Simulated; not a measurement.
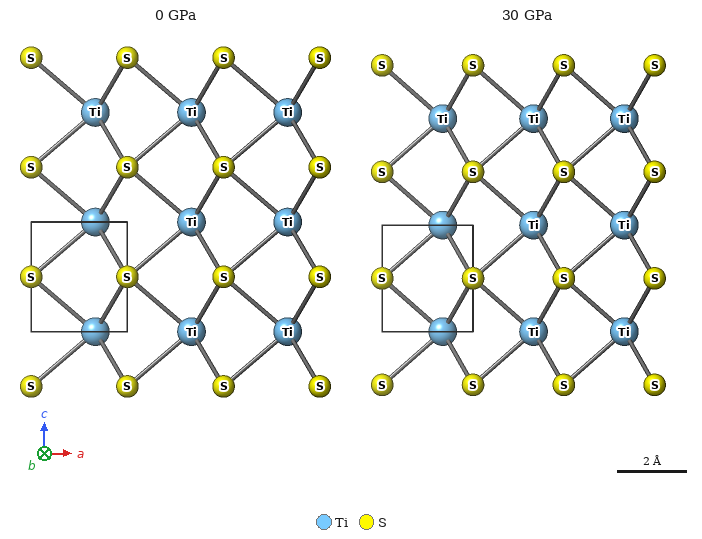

Crystalline TiS (set up in P-6m2), relaxed (cell and atoms) at several target pressures. The picture shows the first and the last member. The picture is a ball-and-stick view of the cell of the calculation, repeated 3 × 1 × 2 with one cell outlined, seen along the b axis.

Computed with an electronic-structure code: PBEsol, built-in PAW. Set-up: plane-wave cutoff 420 eV; k-point mesh 9 × 9 × 8; occupations fermi-dirac; smearing width 0.05 eV; no spin polarisation; cell and atoms relaxed; force threshold 0.01 eV/Å.

```
pressure (GPa)  volume (Å³/atom)  a (Å)  c (Å)
             0            14.315  3.224  3.181
             2            14.136  3.208  3.173
             5                 ?      ?      ?
            10            13.517  3.151  3.143
            20            12.903  3.093  3.114
            30            12.399  3.043  3.092
```

Q: One row is withheld. What does the calculation give there?

A: Murnaghan's form V = V₀(1 + B′P/B₀)^(−1/B′), with V₀ = 14.315 Å³ from the row at zero pressure, fits the other rows with B₀ = 156 GPa and B′ = 3.89 (largest miss 0.002 Å³). At 5 GPa it gives 14.315 × (1 + 3.89 × 5/156)^(−1/3.89) = 13.889 Å³ per atom. The calculation gives 13.888 Å³/atom (a = 3.185 Å, c = 3.161 Å). The estimate is 0.001 Å³/atom too high. From the first member to the last: Ti–Ti 3.224 → 3.043 Å, S–Ti 2.448 → 2.340 Å, Ti–Ti 3.181 → 3.092 Å.

The whole series:

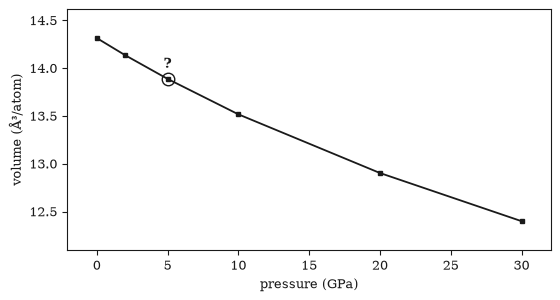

Timing: 6 timed runs behind this (PBEsol cell relaxation; inputs of 2 atoms) needed 5.5 to 6.9 s of wall time each (median 5.9 s), on 2 threads of Arm Neoverse V2. Launch command: `dft run input.yaml --threads 2 --pin off --max-ram 5632MiB --backend cpu --events-out ev --progress --plain --runs-dir out`. The hosts were shared with other jobs. The program was a development build.
